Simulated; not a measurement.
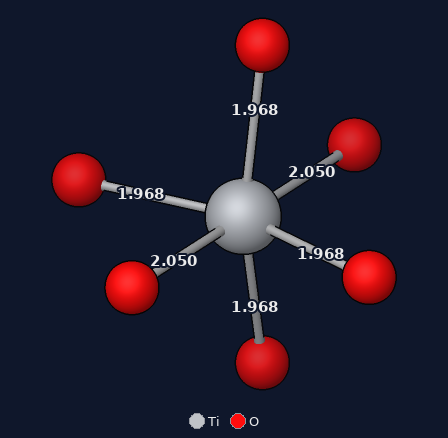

The surroundings of site Ti1 (at 0.000, 0.000, 0.000) in TiO₂ (I4_1/amd, No. 141), with bond lengths in Å.

The cell is taken from the input geometry of an electronic-structure calculation (not necessarily at equilibrium).

```
Ti O
1.0
     3.87200    0.00000    0.00000
     0.00000    3.87200    0.00000
     0.00000    0.00000    9.61600
Ti O
4 8
Direct
  0.00000 0.00000 0.00000
  0.00000 0.50000 0.25000
  0.50000 0.50000 0.50000
  0.50000 0.00000 0.75000
  0.50000 0.50000 0.28680
  0.00000 0.50000 0.03680
  0.00000 0.50000 0.46320
  0.00000 0.00000 0.21320
  0.00000 0.00000 0.78680
  0.50000 0.00000 0.53680
  0.50000 0.00000 0.96320
  0.50000 0.50000 0.71320
```

Bond valence s = exp((R0 − d)/b), R0 fitted to published crystal structures with b = 0.37 Å; R0 in Å: Ti4+–O 1.801.

**Calculate the bond-valence sum of Ti1 from the bonds drawn.**

4 × 0.637 + 2 × 0.510 = 3.57 v.u., against a formal valence of 4: underbonded (bonds long for this ion) by 0.43.

**And over the whole structure?**

```tsv
site	x, y, z	formal valence	bond-valence sum	difference
Ti1	0.000, 0.000, 0.000	+4	3.61	-0.39
O1	0.500, 0.500, 0.287	−2	1.81	-0.19
```

These sums include all anions within 5 Å. The global instability index (root mean square of the differences over all atoms) is 0.27 v.u.: above 0.2, which by the usual rule of thumb marks a strained structure, or a parameter that doesn't suit the bond. The cell was not relaxed for this table, and a volume that is off by a few per cent shifts all sums together.

Cost: the run behind this (6 atoms in its input) needed 24 s on 2 threads (processor not recorded). The program was a development build.
